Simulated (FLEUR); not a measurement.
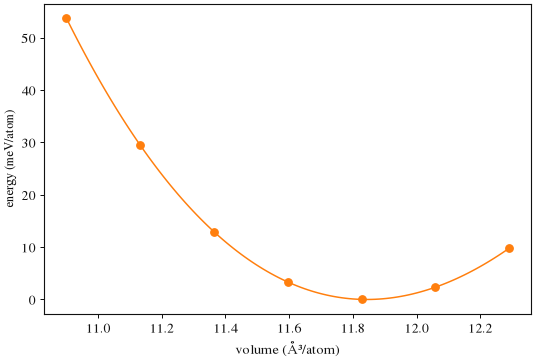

The figure shows the energy against volume for Ti₂O, space group P-3m1 (No. 164).

Cell as given: a = 2.919 Å, b = 2.919 Å, c = 4.713 Å, α = 90.00°, β = 90.00°, γ = 120.00°; 3 atoms.

How it was computed, with FLEUR MaX-R8.1 (later development tree): all-electron LAPW DFT, no spin polarisation; energies at scaled volumes of the given cell, shape and fractions fixed, counted from the fit's minimum, third-order Birch-Murnaghan fit. Level: PBEsol.

k mesh 10×10×6; occupations Fermi–Dirac; smearing width 0.05 eV; potentials all electron; program settings basis FLAPW, kmax 4.76 1/bohr.

What equilibrium volume and bulk modulus follow from the curve?

Answer. A third-order Birch–Murnaghan fit gives V0 = 11.84 Å³/atom, B0 = 198 GPa and B′ = 4.2.

Limits of the calculation: shape and atomic fractions are frozen while scaling, which makes layered, chain and framework solids too stiff.
